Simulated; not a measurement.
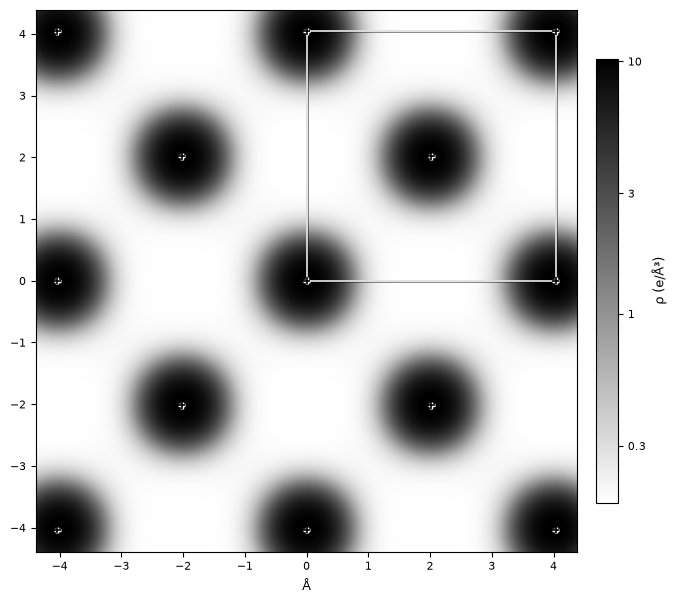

The valence electron density on a plane through atoms (crosses mark nuclei in the plane).

Level of theory: DFT PBE+D3(BJ), scalar-relativistic, plane waves, PAW.

Candidates:
A. Ti, a = 4.04 Å, b = 4.04 Å, c = 4.04 Å, α = 90.00°, β = 90.00°, γ = 90.00°. Space group Fm-3m; computed without spin polarisation.
B. Ti16PH3 (slab), a = 5.71 Å, b = 5.71 Å, c = 24.84 Å, α = 90.00°, β = 90.00°, γ = 90.00°. Relaxed with some atoms or directions held in place (force components of up to 0.6 eV/Å remain); computed without spin polarisation.

**Which candidate gave the map?**

Candidate A: Ti on the (100) plane of the conventional cell, which holds Ti. Ti–Ti (2.86 Å): the density is about 0.2 e/Å³ at the midpoint.

Cost: of two timed runs behind this, the shorter took 2.9 s of wall time and the longer 24 min, on 4 threads of Arm Neoverse V1 or Intel Xeon at 2.7 GHz. The hosts were shared, and the program was a development build.
